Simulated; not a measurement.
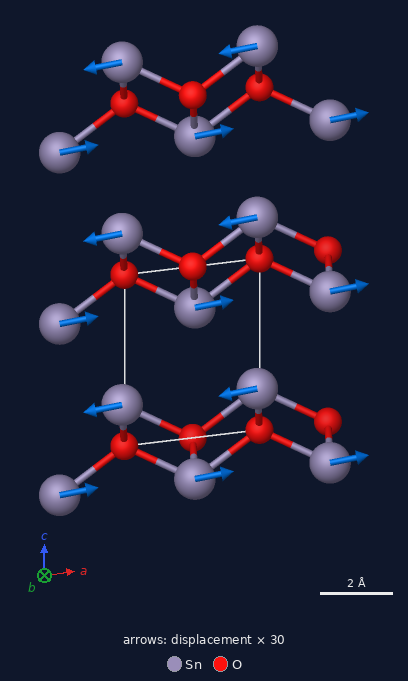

A relaxation of solid SnO (set up in P2_1/m). The starting structure is drawn; blue arrows show the displacements, 30 times their true length.

The picture is a ball-and-stick view of the cell of the calculation, repeated 1 × 1 × 2 with one cell outlined, seen along the b axis.

Case: shear of c along a, cell held, atoms relaxed: +12.0 %.

These are results of DFT PBEsol, scalar-relativistic, plane waves, PAW, not measurements. Set-up: plane-wave cutoff 420 eV; k-point mesh 14 × 14 × 12; occupations gaussian; smearing width 0.1 eV; no spin polarisation; atoms relaxed in a fixed cell; force threshold 0.008 eV/Å; at most 40 steps.

Describe the change and its energy.

The energy falls by 2.3 meV per atom in 3 accepted moves (5 points after the start). The largest force component goes from 0.23 to 0.00082 eV/Å. The line search rejected the trial step at point 3 of the run, counted from 0. 1 step only repeated the SCF at the same geometry. The largest moves, 0.037 Å, are those of Sn atoms. By element the largest moves are Sn 0.037 Å, O 0.007 Å. The cell doesn't change. Some distances before and after: O–Sn 2.268 → 2.228 Å, O–Sn 2.177 → 2.211 Å. The space group stays P2_1/m (No. 11). Cost: 4.2 min on 1 thread of Arm Neoverse V2, on a shared host, peak memory 1 GiB.
